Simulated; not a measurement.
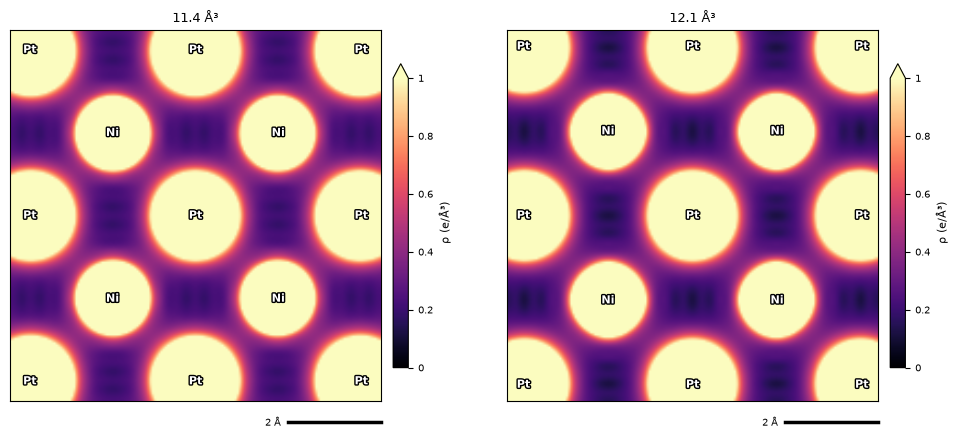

Ni$_{3}$Pt. The valence electron density of cells scaled evenly to different volumes (given per atom above each panel), on the (001) plane of each (indices in the axes of the cell below), at one length scale and on one colour scale.

A structure from a database of computed crystals, not necessarily the ambient phase; spin-polarised.

Level of theory: Kohn-Sham DFT of a periodic cell, r2SCAN, built-in PAW.

Core electrons are frozen (PAW), and the valence fields are smoothed inside the atomic spheres.

The largest cell:

```yaml
crystal:
  lattice:
    - [3.64857, 0.00000, 0.00000]
    - [0.00000, 3.64857, 0.00000]
    - [0.00000, 0.00000, 3.64857]
  atoms:
    - { symbol: Pt, position: [0.00000, 0.00000, 0.00000] }
    - { symbol: Ni, position: [0.50000, 0.50000, 0.00000] }
    - { symbol: Ni, position: [0.00000, 0.50000, 0.50000] }
    - { symbol: Ni, position: [0.50000, 0.00000, 0.50000] }
```

| volume (Å³/atom) | Ni–Pt contact in the plane (Å) | ρ at its midpoint (e/Å³) | pressure (GPa) | largest moment (μB) | 
| --- | --- | --- | --- | --- |
| 11.43 | 2.528 | 0.445 | 10.1 | 0.89 | 
| 11.67 | 2.546 | ? | ? | ? | 
| 12.14 | 2.580 | 0.404 | −4.2 | 0.93 | 

> What values belong in the row with question marks?

Over the known rows ln ρ falls by 1.86 per Å of Ni–Pt distance (the line through the two), which gives 0.430 e/Å³ at 2.546 Å; the calculation gives 0.430 e/Å³. For the pressure, a straight line in volume between the neighbouring rows gives 5.3 GPa; the calculation gives 4.7, lower because pressure rises ever faster on compression. For the largest moment, a straight line in volume between the neighbouring rows gives 0.90 μB; the calculation gives 0.90.

Time and hardware: 3 timed runs behind this (r2SCAN single point; inputs of 4 atoms) needed 9.4 to 44 s of wall time each, on 2 threads of Intel Xeon 6975P-C (Granite Rapids). Launch command: `dft run input.yaml --threads 2 --pin off --max-ram 5632MiB --backend cpu --events-out ev --progress --plain --runs-dir out`. The hosts were shared, so the times are rough. The program was a development build.
